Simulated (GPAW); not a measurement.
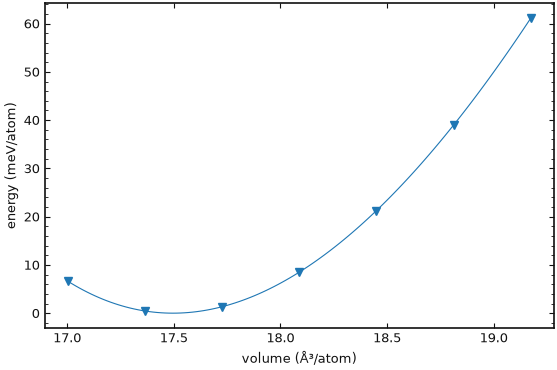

The plot gives the computed energy against volume.

Computed with GPAW 26.7.0: PAW DFT in plane waves, on a grid or in atomic orbitals, no spin polarisation; energies at scaled volumes of the given cell, shape and fractions fixed, counted from the fit's minimum, third-order Birch-Murnaghan fit. Level: vdW-DF-cx.

### For which of these solids was it computed?
A. SnTe, Fm-3m (No. 225)
B. ZrS, Fm-3m (No. 225)
C. Cu₃N, Pm-3m (No. 221)

B, ZrS: energy from 0.45 meV/atom to 61.11 meV/atom, V0 17.5 Å³/atom, B0 145 GPa. The others give: SnTe, energy from 0.43 meV/atom to 24.74 meV/atom, V0 31.6 Å³/atom, B0 45.9 GPa; Cu₃N, energy from 0.08 meV/atom to 38.63 meV/atom, V0 14.09 Å³/atom, B0 118 GPa.

Time and hardware: 3 timed runs behind this (vdW-DF-cx equation of state; inputs of 2 to 4 atoms) took 83 s to 3.8 min of wall time each, on one thread of Arm Neoverse V1 or Arm Neoverse V2. The hosts were shared with other jobs.
